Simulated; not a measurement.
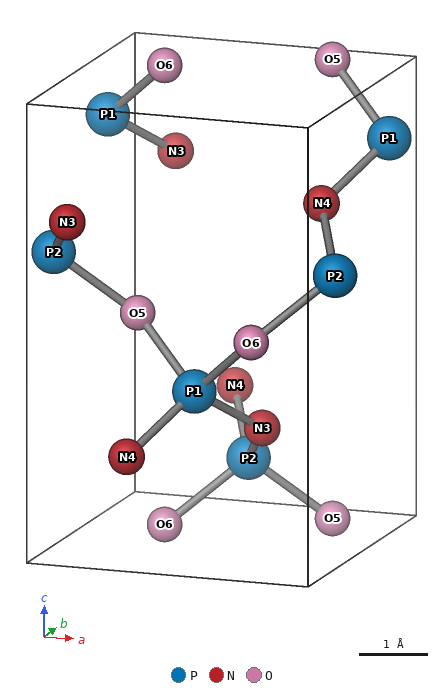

Reference structure: crystalline PNO (built on the database structure type) at its r2SCAN-relaxed geometry. The picture is a ball-and-stick view of the conventional cell (2 times the calculation's cell), seen slightly off an axis. Lengths and directions refer to the drawn axes.

Theory: DFT, r2SCAN, plane waves, PAW. (plane-wave cutoff 500 eV; k-point mesh 8 × 8 × 8; occupations fixed; no spin polarisation)

Change: The cell is strained by +0.2 % along c and −0.3 % across it (volume −0.5 %). The atoms and the free axis were relaxed with r2SCAN under that strain, and this is a single point on that geometry.

### What is the effect?

The energy changes by less than 1 meV per atom. The pressure goes from 0.0 to 0.2 GPa. The principal stresses (compression positive) are 0.0 GPa along c and 0.3 GPa across it. The forces stay under 0.01 eV/Å. The space group stays I2_12_12_1 (No. 24).

Cost: of two timed runs behind this (r2SCAN single point; inputs of 6 atoms), the shorter needed 10 s of wall time and the longer 11 s, on 4 threads of Arm Neoverse V2. The hosts were shared with other jobs. The program was a development build.
